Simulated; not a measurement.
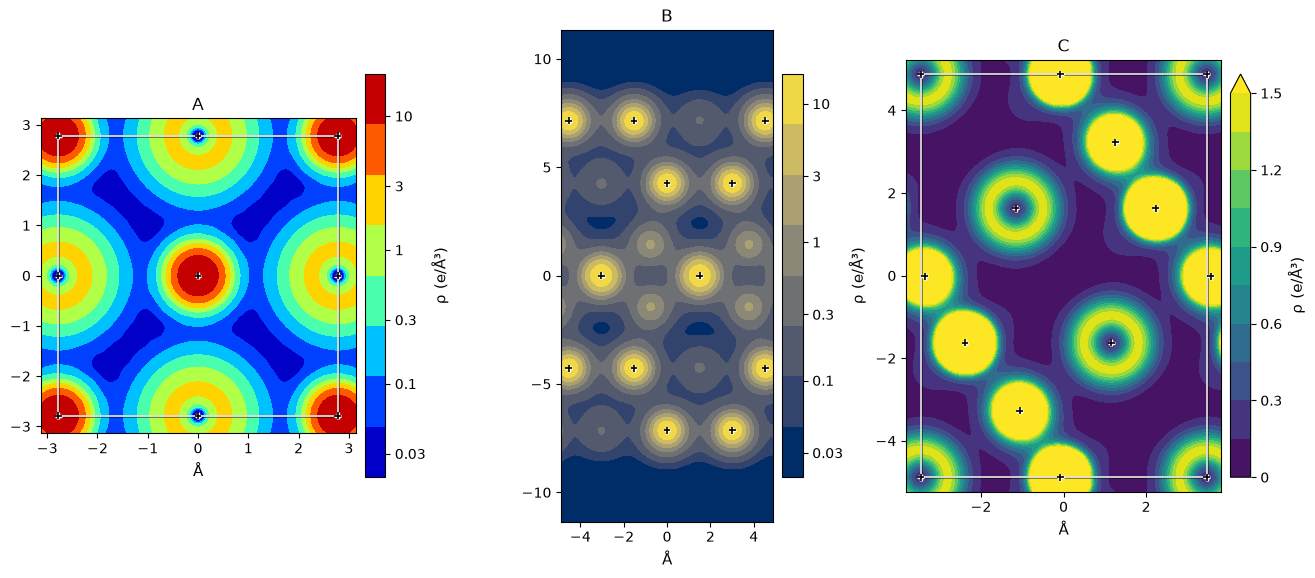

The valence electron density of 3 systems, each on a plane through atoms (crosses mark nuclei in the plane).

Computed with an electronic-structure code, DFT PBEsol, scalar-relativistic, plane waves, PAW.

System 1: NaCl, the (010) plane of the conventional cell. Space group Fm-3m; changed on purpose from its base cell (volume × 0.98, shape and atoms relaxed).

System 2: BaTiO₃, the (110) plane of the conventional cell. Space group R3m; computed without spin polarisation.

```
Ba Ti O
1.0
     5.63455    0.00000    0.00000
    -2.81727    4.87966    0.00000
     0.00000    0.00000    6.92498
Ba Ti O
3 3 9
Direct
  0.66667 0.33333 0.33099
  0.33333 0.66667 0.66432
  0.00000 0.00000 0.99765
  0.33333 0.66667 0.15328
  0.00000 0.00000 0.48662
  0.66667 0.33333 0.81995
  0.49791 0.99581 0.01164
  0.16457 0.32915 0.34498
  0.83124 0.66248 0.67831
  0.00419 0.50209 0.01164
  0.67085 0.83543 0.34498
  0.33752 0.16876 0.67831
  0.49791 0.50209 0.01164
  0.16457 0.83543 0.34498
  0.83124 0.16876 0.67831
```

System 3: Sn₄Pt (slab), the (11̄0) plane of the calculation cell, a cut from vacuum to vacuum. Not relaxed (largest force component 0.5 eV/Å).

```yaml
crystal:
  lattice:
    - [6.39573, 0.00000, 0.00000]
    - [0.00000, 6.43466, 0.00000]
    - [0.00000, 0.00000, 29.28823]
  atoms:
    - { symbol: Sn, position: [0.66609, 0.33393, 0.25608] }
    - { symbol: Sn, position: [0.33391, 0.66607, 0.25608] }
    - { symbol: Sn, position: [0.83391, 0.83393, 0.25608] }
    - { symbol: Sn, position: [0.16609, 0.16607, 0.25608] }
    - { symbol: Pt, position: [0.00000, 0.50000, 0.30520] }
    - { symbol: Pt, position: [0.50000, 0.00000, 0.30520] }
    - { symbol: Sn, position: [0.83391, 0.16607, 0.35433] }
    - { symbol: Sn, position: [0.16609, 0.83393, 0.35433] }
    - { symbol: Sn, position: [0.66609, 0.66607, 0.35433] }
    - { symbol: Sn, position: [0.33391, 0.33393, 0.35433] }
    - { symbol: Sn, position: [0.66609, 0.83393, 0.45087] }
    - { symbol: Sn, position: [0.33391, 0.16607, 0.45087] }
    - { symbol: Sn, position: [0.83391, 0.33393, 0.45087] }
    - { symbol: Sn, position: [0.16609, 0.66607, 0.45087] }
    - { symbol: Pt, position: [0.00000, 0.00000, 0.50000] }
    - { symbol: Pt, position: [0.50000, 0.50000, 0.50000] }
    - { symbol: Sn, position: [0.83391, 0.66607, 0.54913] }
    - { symbol: Sn, position: [0.16609, 0.33393, 0.54913] }
    - { symbol: Sn, position: [0.66609, 0.16607, 0.54913] }
    - { symbol: Sn, position: [0.33391, 0.83393, 0.54913] }
    - { symbol: Sn, position: [0.66609, 0.33393, 0.64567] }
    - { symbol: Sn, position: [0.33391, 0.66607, 0.64567] }
    - { symbol: Sn, position: [0.83391, 0.83393, 0.64567] }
    - { symbol: Sn, position: [0.16609, 0.16607, 0.64567] }
    - { symbol: Pt, position: [0.00000, 0.50000, 0.69480] }
    - { symbol: Pt, position: [0.50000, 0.00000, 0.69480] }
    - { symbol: Sn, position: [0.83391, 0.16607, 0.74392] }
    - { symbol: Sn, position: [0.16609, 0.83393, 0.74392] }
    - { symbol: Sn, position: [0.66609, 0.66607, 0.74392] }
    - { symbol: Sn, position: [0.33391, 0.33393, 0.74392] }
```

Match each panel to its system.

Answer. Panel A is system 1, NaCl: the plane holds Na and Cl. Na–Cl (2.78 Å): ρ is about 0.15 e/Å³ halfway. Panel B is system 3, Sn₄Pt: the plane holds Sn and Pt. Sn–Sn (3.01 Å): ρ at the midpoint is about 0.25 e/Å³. Panel C is system 2, BaTiO₃: the plane holds Ba, Ti and O. Ti–O (1.88 Å): the density is about 0.87 e/Å³ at the midpoint.

Timing: 3 timed runs behind this (inputs of 2 to 30 atoms) took 2.4 s to 8.6 min of wall time each, on 1 to 4 threads of Arm Neoverse N1. Launch command of the longest: `dft run input.yaml --threads 4 --pin off --max-ram 10240MiB --backend cpu --events-out ev --progress --plain --runs-dir out`. The hosts were shared with other jobs. The program was a development build.
